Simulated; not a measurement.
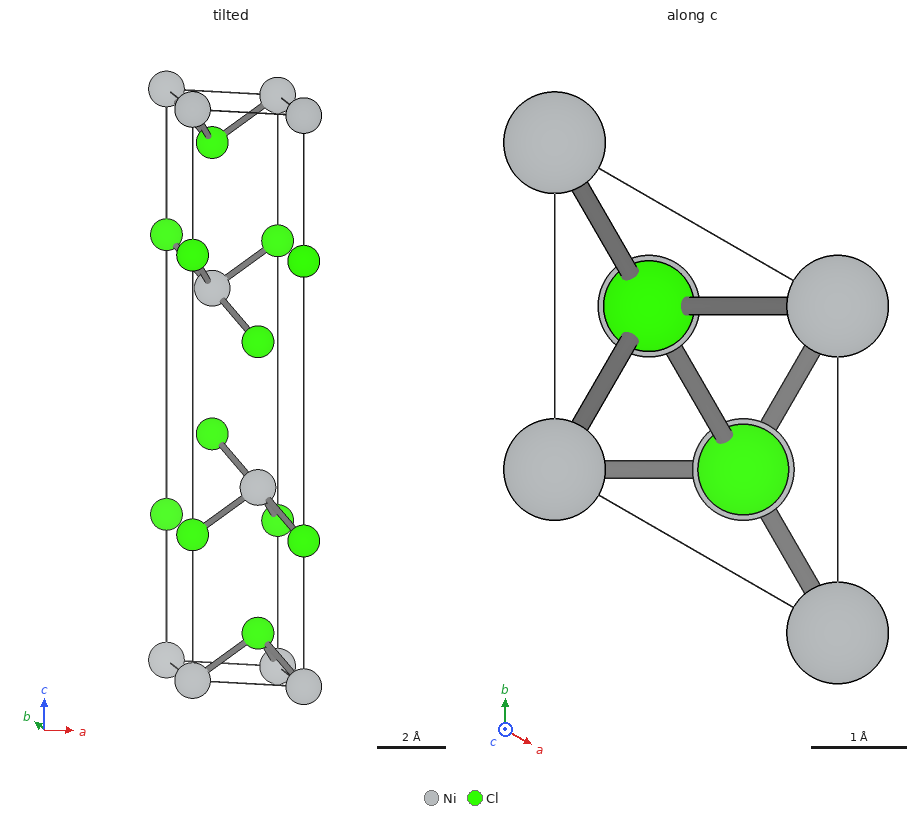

Drawn in the ball-and-stick manner and seen slightly off an axis and along the c axis. The frame is the conventional unit cell; atoms at its boundary are shown with their periodic copies. Cell: a = 3.44 Å, b = 3.44 Å, c = 17.19 Å, α = 90.00°, β = 90.00°, γ = 120.00°.

The model is a structure as deposited in the Crystallography Open Database, scaled to 96.4 % of the listed volume; its atoms and cell weren't optimised. It was run through an electronic-structure code as a DFT input.

Summary of the structure:

The structure is one of NiCl$_{2}$. The symmetry is that of R-3m (No. 166), on a rhombohedral (trigonal R) lattice. The prototype is cadmium chloride (CdCl₂) type. The cell has 9 atoms, namely 3 Ni, 6 Cl. The coordination shell of Ni holds six Cl in an octahedral arrangement at about 2.4 Å. Around each Cl lie three Ni in a trigonal pyramidal arrangement at about 2.4 Å. The contacts within bonding distance build NiCl2 layers parallel to (001).

The calculation used an electronic-structure code, DFT, PAW plane waves, r2SCAN, with a kinetic-energy cutoff of 500 eV, k-points about 0.37 Å⁻¹ apart, Fermi-Dirac smearing of 0.011 eV, collinear spins.

Which atoms carry magnetic moments in this run, and how do they order?

The state reached is ferromagnetic. Sizes: Ni 1.6 μB; net moment 4.0 μB in the run's cell of 6 atoms.

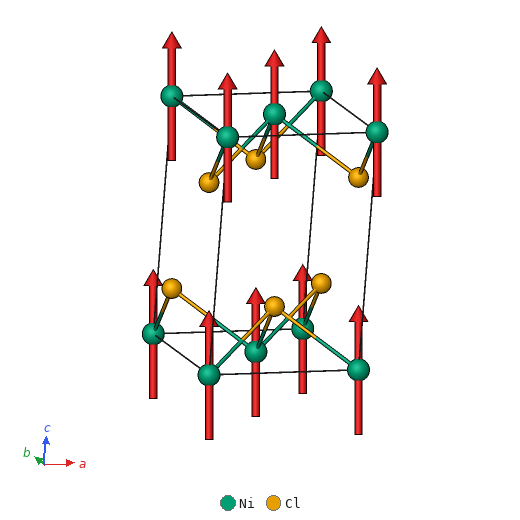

Site moments above 0.25 μB as arrows, small induced ones on non-metal atoms left out (red along the largest or up, blue against, purple across). The run's cell of 6 atoms is drawn in a reduced setting, so axes and origin can differ from the first picture.

Predict the gap.

A semiconductor at this level, with a gap of 2.21 eV on the k-mesh.

List the Bader charges.

Ni +1.11 e; Cl -0.56 e.

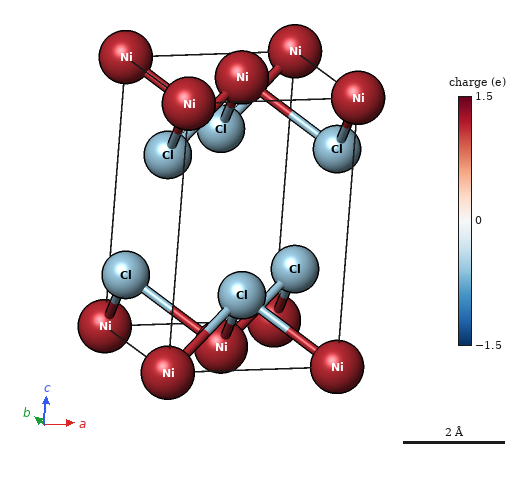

The atoms coloured by those charges. The run's cell of 6 atoms is drawn in a reduced setting, so axes and origin can differ from the first picture.

Has the structure come to rest?

No. The largest force is 0.23 eV/Å, on Cl. The pressure is 0.4 GPa. The stress isn't hydrostatic: its largest component is 0.8 GPa in size.

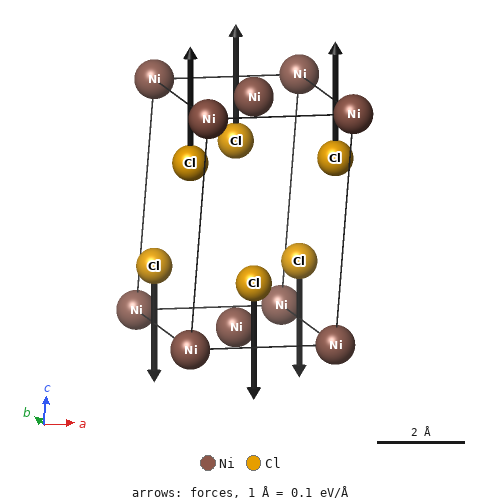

The forces as arrows. The run's cell of 6 atoms is drawn in a reduced setting, so axes and origin can differ from the first picture.

The run behind this (6 atoms in its input) took 8.2 min (wall time) on one thread (processor not recorded). The command was `dft run input.yaml --threads 1 --pin off --max-ram 2560MiB --backend cpu --events-out ev --progress --plain --runs-dir out`. The program was a development build.
